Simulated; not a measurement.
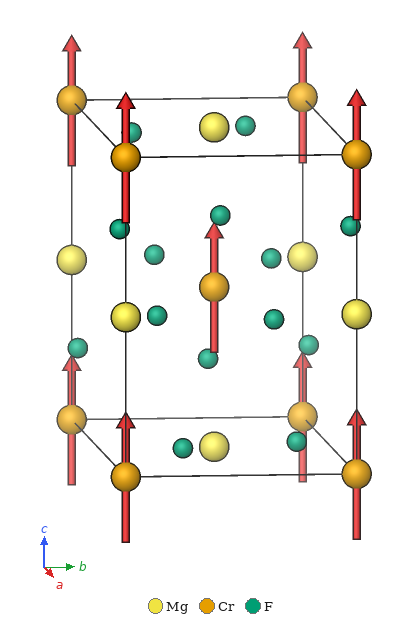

Shown here is a spheres-only view of the crystal, taken slightly off an axis. The wireframe shows the cell (the run's own, in a reduced setting). Arrows are the site magnetic moments above 0.25 μB (those induced on non-metal atoms are left out); longer means larger, and red and blue are up and down (without spin-orbit coupling the axis itself is arbitrary).

This is the lowest state found for MgCrF6. All computed values are from DFT, PAW plane waves, PBE. Settings: a 420 eV plane-wave basis, k-points about 0.38 Å⁻¹ apart, Fermi-Dirac smearing of 0.025 eV, collinear spins.

Characterise the magnetic order.

Answer. Ferromagnetic (within this cell). Site moments: 2 Cr +1.6 μB. The net spin moment of the whole cell is 4.0 μB, including what lies between the atoms and on sites without an arrow.

Note that this is a structure as deposited in the Crystallography Open Database, scaled to 99.6 % of the listed volume, and that it hasn't been relaxed. It went into a calculation with the program.

Run time: the run behind this (16 atoms in its input) needed 59 s on 2 threads (processor not recorded). The program was a development build.
